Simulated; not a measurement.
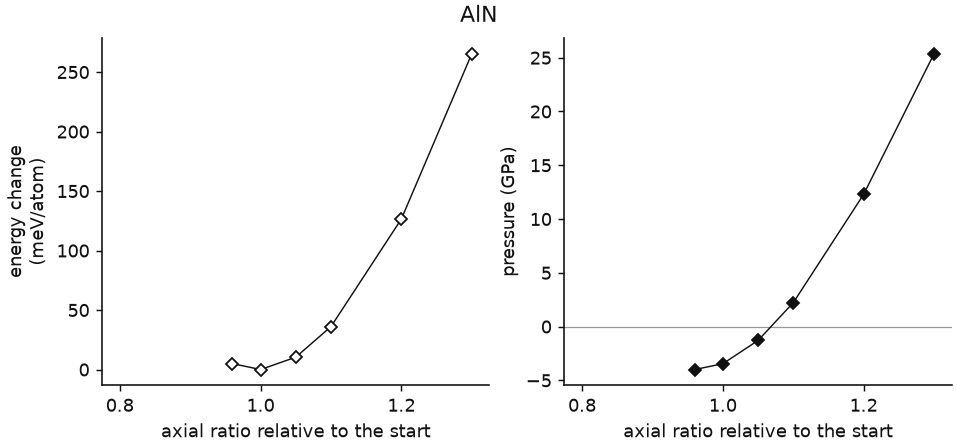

The picture above shows the energy change and pressure against relative axial ratio for AlN, space group P6_3/mmc (No. 194).

Starting cell:
```xyz
4
Lattice="3.3121 0.0000 0.0000 -1.6561 2.8684 0.0000 0.0000 0.0000 4.1876" Properties=species:S:1:pos:R:3 pbc="T T T"
Al    0.0000    1.9123    3.1407
Al    1.6561    0.9561    1.0469
N     0.0000    1.9123    1.0469
N     1.6561    0.9561    3.1407
```

Method: deformation of a crystal at fixed volume, lengths along the axis scaled against those across it, fractional coordinates fixed, by plane-wave density functional theory with PAW datasets, free energies less that of the undisturbed cell, pressure positive in compression; scalar-relativistic. Level: PBEsol, no spin polarisation.

| setting | value |
| --- | --- |
| wave cutoff | 420 eV |
| k mesh | 12×12×6 |
| occupations | Gaussian |
| smearing width | 0.05 eV |
| k shift | (0, 0, 0) (mesh steps) |
| start | as given |
| path | axial |
| axis direction | (0, 0, 1) (Cartesian unit vector) |

The points at relative axial ratio 0.80, 0.85 and 0.92 are left out of the plot. What values does the calculation give there?

```
axial ratio relative to the start  energy change (meV/atom)  pressure (GPa)
                             0.80                       235            10.5
                             0.85                       111             2.2
                             0.92                        25            -3.2
```

Note: reference crystal is not relaxed; the atomic fractions, and in a volume scan the shape, are frozen while scaling, which makes layered, chain and framework solids too stiff.

Timing: 9 of the runs behind this (PBEsol single point; inputs of 4 atoms) needed 1.8 to 2.7 s of wall time each (median 1.9 s), on one thread of Arm Neoverse V2. Launch command: `dft run input.yaml --threads 1 --pin off --max-ram 2560MiB --backend cpu --events-out ev --progress --plain --runs-dir out`. The hosts were shared, so the times are rough. The program was a development build.
